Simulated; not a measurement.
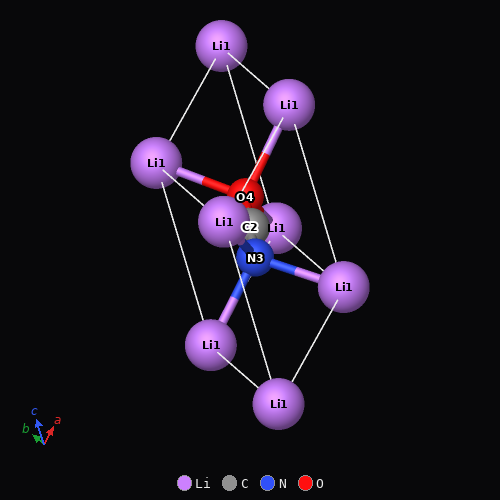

The system is LiCNO (R3m, No. 160; 4 atoms in the cell); the picture shows the reference structure. The energy is mapped over the lattice constants a and c of the conventional cell. The first coordinate is: lattice constant a (and b); the second: lattice constant c. Nothing is relaxed (fractional coordinates fixed). The grid has 11 × 11 points. Points are written as (first, second). All energies are given in meV/atom relative to the lowest grid point. Computed with an electronic-structure code, DFT LDA, scalar-relativistic, plane waves, PAW. Settings: cutoff 520 eV, k-mesh 9×9×9, gaussian smearing 0.05 eV, no spin polarisation.

Its coordinates:

```xyz
4
Lattice="1.5645 0.9032 4.6861 -1.5645 0.9032 4.6861 0.0000 -1.8065 4.6861" Properties=species:S:1:pos:R:3 pbc="T T T"
Li    0.0000    0.0000    0.0632
C     0.0000    0.0000    6.9981
N     0.0000    0.0000    5.8157
O     0.0000    0.0000    8.2105
```

Range: lattice constant a (and b) from 3.035 to 3.223 Å; lattice constant c from 12.934 to 15.183 Å.

Question: What landscape does the calculation give?

Answer: The lowest grid point is at (3.129 Å, 14.058 Å). The highest grid point, (3.035 Å, 12.934 Å), lies 292 meV/atom above the lowest. The gap on the k-mesh is 4.6 eV at the lowest point and runs from 3.6 to 5.1 eV over the map.

```
lattice constant c ↓, lattice constant a (and b) →  3.035  3.054  3.073  3.091  3.110  3.129  3.148  3.167  3.185  3.204  3.223
                                            15.183    199    197    195    193    192    191    191    192    192    194    195
                                            14.958    135    132    130    129    128    127    127    128    129    130    131
                                            14.733     81     79     77     76     75     74     74     75     76     77     79
                                            14.508     41     39     37     35     35     34     35     35     36     37     39
                                            14.283     15     13     11     10      9      9      9     10     11     12     14
                                            14.058      6      4      2      1      0      0      0      1      2      3      5
                                            13.833     16     14     12     11     10     10     10     11     12     13     15
                                            13.608     47     44     43     41     41     40     40     41     42     43     45
                                            13.383    101     99     97     95     95     94     94     95     96     97     99
                                            13.159    182    179    177    176    175    175    175    175    176    177    179
                                            12.934    292    290    288    286    285    285    284    285    286    287    288
```

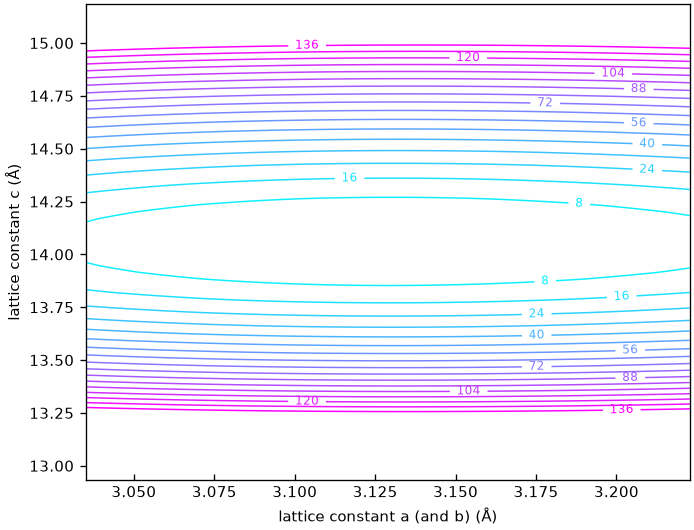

Drawn: contour lines labelled in meV/atom (none above 136). Between grid points the surface is interpolated.

Each point was launched as `dft run input.yaml --threads 1 --pin off --max-ram 2048MiB --backend cpu --events-out ev --progress --plain --runs-dir out`. Time for the 121 points that were run: 5.4 min on 1 thread of Intel(R) Xeon(R) 6975P-C (Granite Rapids), on a shared host.
